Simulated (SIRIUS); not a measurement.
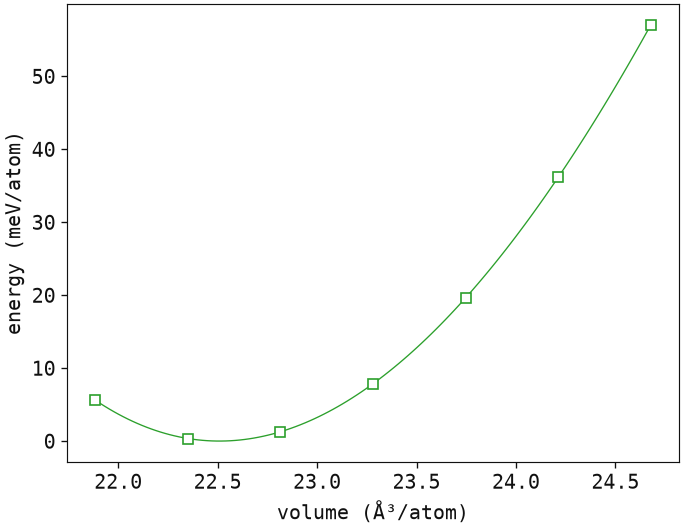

Plotted: energy against volume for Zr, space group P6_3/mmc (No. 194).

The given structure:
```
Zr
1.0
     3.23200    0.00000    0.00000
    -1.61600    2.79899    0.00000
     0.00000    0.00000    5.14700
Zr
2
Direct
  0.66667 0.33333 0.75000
  0.33333 0.66667 0.25000
```

Method: plane-wave DFT, no spin polarisation; energies at scaled volumes of the given cell, shape and fractions fixed, counted from the fit's minimum, third-order Birch-Murnaghan fit (SIRIUS 7.12.0). Level: PBEsol.

- k mesh: 9×9×5
- occupations: Fermi–Dirac
- smearing width: 0.05 eV
- potentials: dojo sr pbesol 0.4.1 standard
- wave cutoff: 914.8 eV
- density cutoff: 3659 eV

From this curve and the settings, what does the calculation give for the pressure at the same points?

The pressure falls from 2.92 GPa at volume 21.88 Å³/atom to −7.91 GPa at 24.68 Å³/atom, and changes sign near 22.51 Å³/atom.

| volume (Å³/atom) | pressure (GPa) |
| --- | --- |
| 21.88 | 2.92 |
| 22.35 | 0.70 |
| 22.82 | −1.33 |
| 23.28 | −3.20 |
| 23.75 | −4.91 |
| 24.21 | −6.47 |
| 24.68 | −7.91 |

Caveats: the atomic fractions, and in a volume scan the shape, are frozen while scaling, which makes layered, chain and framework solids too stiff.

Timing: the PBEsol equation of state behind this (2 atoms in its input) took 6.9 min of wall time on one thread of Intel Xeon Platinum 8259CL (Skylake/Cascade Lake). The host was shared with other jobs.
